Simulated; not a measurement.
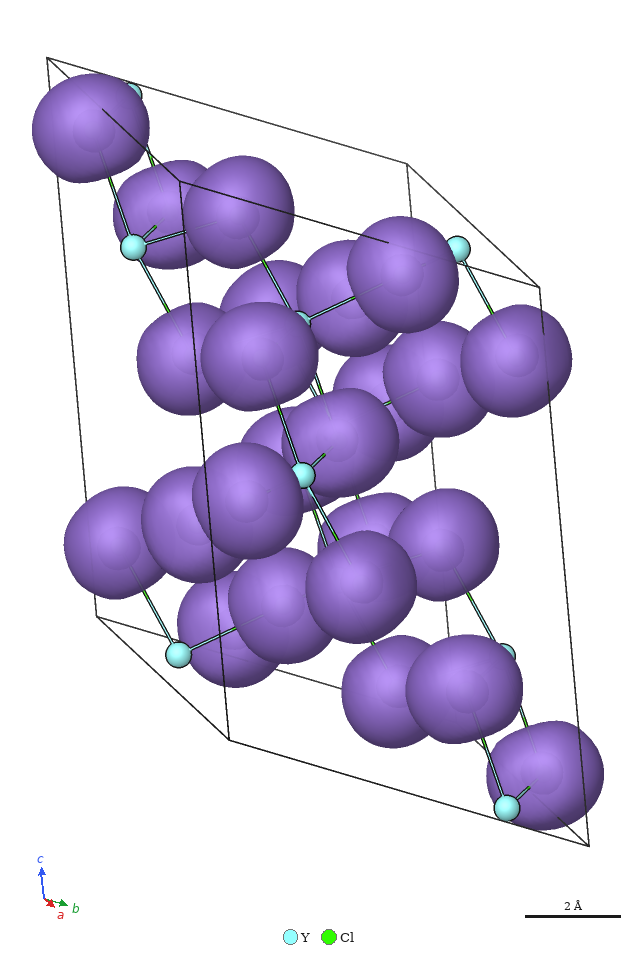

Figure 1: YCl₃. Isosurface of the electron localisation function at 0.75 (purple), seen slightly off an axis. Core shells and regions of very low density are left out. Sticks mark near contacts.

Space group C2/m; a cell that goes back to a database of computed crystals (as listed there, or changed since), not necessarily the ambient phase.

All numbers below come from an electronic-structure code, DFT PBEsol, scalar-relativistic, plane waves, PAW.

In a PAW calculation such maps are meaningful between the atoms, not at the nuclei.

**Describe the localisation domains.**

The surface consists of 24 regions wrapped around Cl (the valence shell of each), counted in one cell of 32 atoms. Any copies at cell faces, edges or corners count once. Profiles from the grid: Y–Cl (2.63 Å): the ELF peaks at about 0.85 in the valence shell of Cl, 0.8 Å from its nucleus, and is about 0.25 at the midpoint (an ionic contact with no shared pair).

A run of the PBEsol single point behind this (32 atoms in its input) took 12 s of wall time on 8 threads of Arm Neoverse V1, with a peak memory of 3.2 GiB. The host was shared, and the program was a development build.
